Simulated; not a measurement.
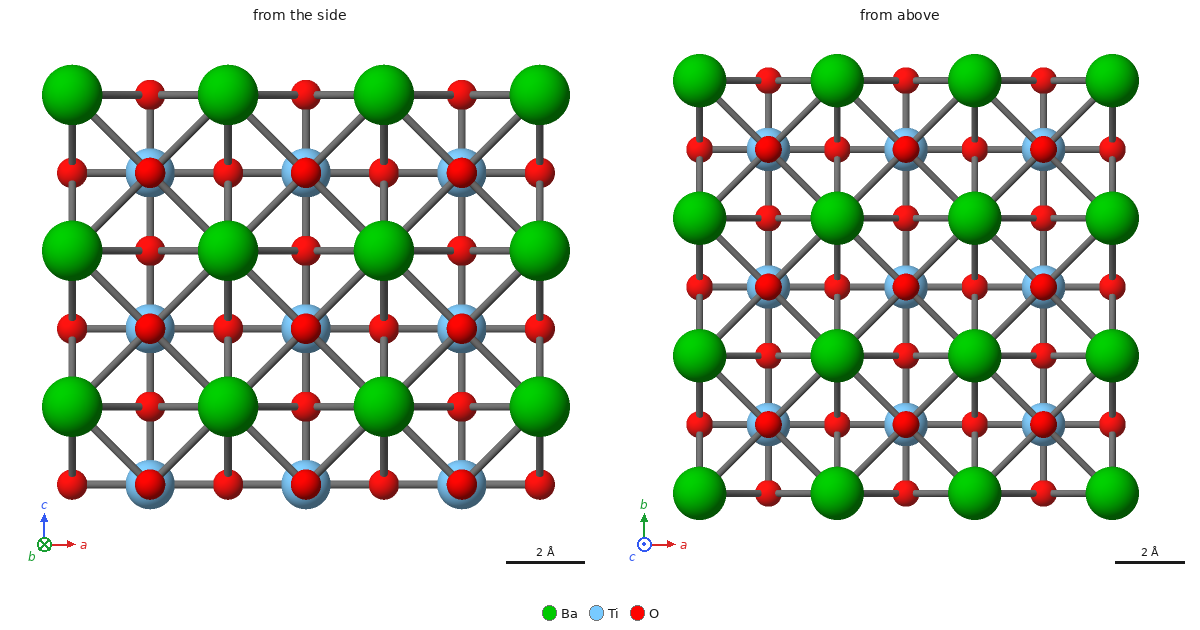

A ball-and-stick picture of a periodic slab, seen from the side and from above. The surface normal points up in side views; the vacuum is left out. 3×3 cells are drawn in the plane, with atoms at the edges repeated.

The cell holds 3 Ba, 3 Ti, 9 O.

Which atoms form the outer planes?

The top face ends in Ba and O, the bottom face in O and Ti. The faces differ, so the slab can carry a dipole.

Estimate the thickness.

About 10 Å from the lowest to the highest atom.

Count the planes and say what each contains, starting at the top.

Six planes: BaO / TiO2 / BaO / TiO2 / BaO / TiO2.

The starting point was a structure as deposited in the Crystallography Open Database. The crystal was then opened or pressed together across a cut. A calculation with the program used it as input.

At this level of theory the run's own cell isn't at rest (forces up to 2.7 eV/Å), so its distances can differ from those at equilibrium, the more so the softer the solid.

The PBE single point behind this (15 atoms in its input) needed 39 s of wall time on 2 threads of Arm Neoverse V2, with a peak memory of 0.87 GiB. The host was shared, and the program was a development build.
